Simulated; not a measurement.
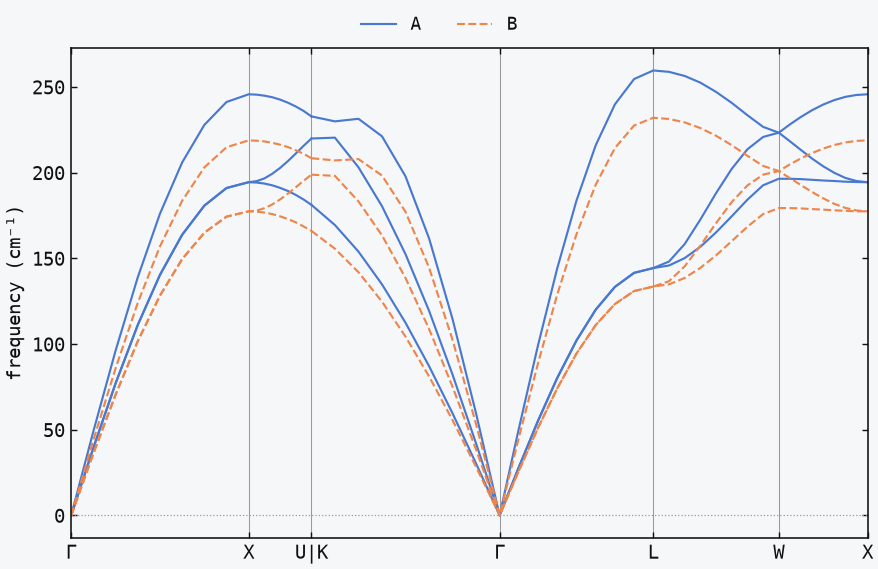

The figure compares two calculations of the phonon dispersion along Γ–X–U|K–Γ–L–W–X. The first is for Rh, space group Fm-3m (No. 225).

Structure:
```xyz
1
Lattice="0.0000 1.8794 1.8794 1.8794 0.0000 1.8794 1.8794 1.8794 0.0000" Properties=species:S:1:pos:R:3 pbc="T T T"
Rh    0.0000    0.0000    0.0000
```

Method: harmonic phonon frequencies at points of high symmetry, interpolated from the force constants of a q mesh with the long-range term in polar insulators, imaginary frequencies are negative; plane waves with PAW datasets, Γ-centred k mesh. Level: PBEsol, no spin polarisation.

- wave cutoff: 420 eV
- k mesh: 20×20×20
- occupations: Fermi–Dirac
- smearing width: 0.15 eV
- volume relative to the relaxed cell: 0.98
- phonon method: linear response
- q mesh: 2×2×2

In the second, the cell is expanded by 4.1 % in volume, to 13.82 Å³/atom.

Question: Which of A and B is the second calculation, and what did the change do?

Answer: B. The highest frequency on the path falls from 259.6 to 232.0 cm⁻¹ (−11 %) and the lowest frequency at U falls from 181.2 to 166.0 cm⁻¹ (−8.4 %). The shift of the highest frequency on the path amounts to a Grüneisen parameter of 2.81.

For both, limits of the calculation: metal sensitive to the k mesh.

Time and hardware: of two timed runs behind this (PBEsol phonon), the shorter needed 83 s of wall time and the longer 86 s, on one thread of AMD EPYC 7R43 (Zen 3). Launch command: `dft run input.yaml --threads 1 --pin off --max-ram 3072MiB --backend cpu --events-out ev --progress --plain --runs-dir out`. The hosts were shared with other jobs. The program was a development build.
